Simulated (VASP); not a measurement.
**Ti: a changed input and its effect**

System: Ti (1 atom in the cell).
Method of the first run: Kohn-Sham DFT of a periodic cell, PBEsol, VASP PAW PBE potentials, recommended, no spin polarisation (VASP 6.6.1).

The structure derives from a Materials Project entry. 

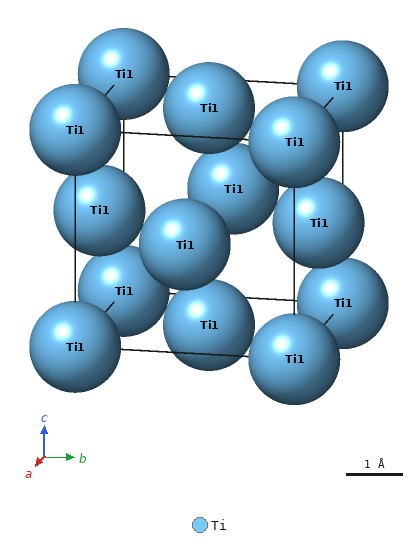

**Figure 1.** The input geometry (spheres-only view of the cell 4 times as large as that of the calculation, set on its symmetry axes, seen slightly off an axis; atoms are numbered from 1 in the order of the input).

**INCAR, the first run**
```
SYSTEM = Ti
ALGO = Fast
EDIFF = 1E-6
ENCUT = 700
GGA = PS
ISIF = 2
ISMEAR = 0
LASPH = .TRUE.
LCHARG = .FALSE.
LREAL = .FALSE.
LWAVE = .FALSE.
NBANDS = 12
NELM = 80
PREC = Accurate
SIGMA = 0.1
```

**KPOINTS, the first run**
```
k-points
0
G
  18 18 18
  0 0 0
```

**POSCAR, the first run**
```
Ti
1.0
    0.0000000000      2.0262200000      2.0262200000
    2.0262200000      0.0000000000      2.0262200000
    2.0262200000      2.0262200000      0.0000000000
Ti
1
Direct
    0.0000000000      0.0000000000      0.0000000000
```

Command:
```bash
cat potpaw_PBE.64/Ti_sv/POTCAR > POTCAR
mpirun -np 1 vasp_std > vasp.out
```

Hardware: 1 thread of Intel Xeon (Sapphire Rapids), 256 GiB of memory available, shared host.

**OSZICAR and lines of OUTCAR (the first run)**
```
N       E                     dE             d eps       ncg     rms          rms(c)
DAV:   1     0.964981718322E+02    0.96498E+02   -0.77354E+03  4688   0.150E+03
DAV:   2    -0.443924896420E+01   -0.10094E+03   -0.98262E+02  4724   0.329E+02
DAV:   3    -0.925657939718E+01   -0.48173E+01   -0.47595E+01  6676   0.703E+01
DAV:   4    -0.937146830330E+01   -0.11489E+00   -0.11479E+00  5240   0.942E+00
DAV:   5    -0.937429962480E+01   -0.28313E-02   -0.28313E-02  5684   0.127E+00    0.910E+00
RMM:   6    -0.827818643312E+01    0.10961E+01   -0.17898E+00  5537   0.156E+01    0.215E+00
RMM:   7    -0.826821675224E+01    0.99697E-02   -0.41930E-01  5958   0.523E+00    0.125E+00
RMM:   8    -0.829447004254E+01   -0.26253E-01   -0.13679E-01  5935   0.478E+00    0.970E-01
RMM:   9    -0.828536700620E+01    0.91030E-02   -0.79808E-02  6383   0.272E+00    0.269E-01
RMM:  10    -0.828693910870E+01   -0.15721E-02   -0.15198E-02  7547   0.999E-01    0.182E-01
RMM:  11    -0.828752236489E+01   -0.58326E-03   -0.64386E-03  7393   0.574E-01    0.982E-02
RMM:  12    -0.828765115821E+01   -0.12879E-03   -0.17246E-03  6523   0.332E-01    0.669E-02
RMM:  13    -0.828776832350E+01   -0.11717E-03   -0.10031E-03  7222   0.254E-01    0.552E-02
RMM:  14    -0.828778281264E+01   -0.14489E-04   -0.50207E-04  6680   0.149E-01    0.169E-02
RMM:  15    -0.828779844722E+01   -0.15635E-04   -0.13990E-04  6818   0.690E-02    0.152E-02
RMM:  16    -0.828780779537E+01   -0.93481E-05   -0.85109E-05  6040   0.467E-02    0.145E-02
RMM:  17    -0.828781122956E+01   -0.34342E-05   -0.34156E-05  5780   0.409E-02    0.338E-03
RMM:  18    -0.828781362839E+01   -0.23988E-05   -0.23529E-05  5329   0.289E-02    0.351E-03
RMM:  19    -0.828781489211E+01   -0.12637E-05   -0.12326E-05  4582   0.165E-02    0.145E-03
RMM:  20    -0.828781544853E+01   -0.55642E-06   -0.55126E-06  3879   0.116E-02
   1 F= -.82878154E+01 E0= -.82835750E+01  d E =-.848092E-02
[... from OUTCAR:]
  free energy    TOTEN  =        -8.28781545 eV
  energy without entropy =       -8.27933452  energy(sigma->0) =       -8.28357499
 E-fermi :   8.5578     XC(G=0): -11.8426     alpha+bet :-16.8842
  free  energy   TOTEN  =        -8.2878154485 eV
  energy  without entropy=       -8.2793345240  energy(sigma->0) =       -8.28357499
```

For the second run the input was changed thus:
```diff
-ENCUT = 700
+ENCUT = 520
-SIGMA = 0.1
+SIGMA = 0.5
```

Predict how the results change.

The energy of the second run (smearing taken to zero) is 1.7 meV per atom lower, the joint effect of these numerical settings. The pressure goes from 0.02 to 0.55 GPa. The number of SCF iterations is the same. The plane waves at Γ go from 725.0 to 464.0. On the same kind of shared host the second run took about 0.52 times as long.

**OSZICAR and lines of OUTCAR (the second run)**
```
N       E                     dE             d eps       ncg     rms          rms(c)
DAV:   1     0.883664217409E+02    0.88366E+02   -0.65796E+03  4684   0.122E+03
DAV:   2    -0.502829788303E+01   -0.93395E+02   -0.90922E+02  4760   0.299E+02
DAV:   3    -0.935134781368E+01   -0.43230E+01   -0.42761E+01  6524   0.658E+01
DAV:   4    -0.944459826622E+01   -0.93250E-01   -0.93167E-01  5240   0.854E+00
DAV:   5    -0.944690180554E+01   -0.23035E-02   -0.23035E-02  5700   0.118E+00    0.903E+00
RMM:   6    -0.837474356096E+01    0.10722E+01   -0.17607E+00  5543   0.155E+01    0.214E+00
RMM:   7    -0.836572191430E+01    0.90216E-02   -0.40848E-01  5967   0.515E+00    0.124E+00
RMM:   8    -0.839206269772E+01   -0.26341E-01   -0.13649E-01  5954   0.475E+00    0.961E-01
RMM:   9    -0.838301112933E+01    0.90516E-02   -0.78365E-02  6386   0.269E+00    0.270E-01
RMM:  10    -0.838469209113E+01   -0.16810E-02   -0.15253E-02  7519   0.974E-01    0.187E-01
RMM:  11    -0.838523993471E+01   -0.54784E-03   -0.63239E-03  7315   0.566E-01    0.995E-02
RMM:  12    -0.838535747290E+01   -0.11754E-03   -0.16884E-03  6583   0.320E-01    0.644E-02
RMM:  13    -0.838547920885E+01   -0.12174E-03   -0.99979E-04  6866   0.266E-01    0.596E-02
RMM:  14    -0.838549251440E+01   -0.13306E-04   -0.50354E-04  6634   0.157E-01    0.152E-02
RMM:  15    -0.838550809918E+01   -0.15585E-04   -0.13952E-04  6975   0.768E-02    0.147E-02
RMM:  16    -0.838551763877E+01   -0.95396E-05   -0.85579E-05  6033   0.457E-02    0.165E-02
RMM:  17    -0.838552097590E+01   -0.33371E-05   -0.31110E-05  5386   0.310E-02    0.184E-02
RMM:  18    -0.838552373701E+01   -0.27611E-05   -0.24684E-05  5042   0.224E-02    0.184E-02
RMM:  19    -0.838552549499E+01   -0.17580E-05   -0.13827E-05  5190   0.215E-02    0.311E-02
RMM:  20    -0.838552601588E+01   -0.52090E-06   -0.57138E-06  3871   0.123E-02
   1 F= -.83855260E+01 E0= -.82853126E+01  d E =-.200427E+00
[... from OUTCAR:]
  free energy    TOTEN  =        -8.38552602 eV
  energy without entropy =       -8.18509916  energy(sigma->0) =       -8.28531259
 E-fermi :   8.5588     XC(G=0): -11.8411     alpha+bet :-16.8842
  free  energy   TOTEN  =        -8.3855260159 eV
  energy  without entropy=       -8.1850991571  energy(sigma->0) =       -8.28531259
```

**The two runs side by side**

```tsv
quantity	the first run	the second run
outcome	converged	converged
free energy per atom (eV)	−8.2878	−8.3855
energy per atom, smearing taken to zero (eV)	−8.2836	−8.2853
gap on the mesh (eV)	0.00	0.00
pressure (GPa)	0.02	0.55
largest force (eV/Å)	0.000	0.000
SCF iterations	20	20
irreducible k-points	195	195
plane waves at Γ	725	464
```

Run times: of two timed runs behind this (PBEsol single point), the shorter took 51 s of wall time and the longer 99 s, on one MPI rank of Intel Xeon Platinum 8488C (Sapphire Rapids). The machines were shared with other jobs.
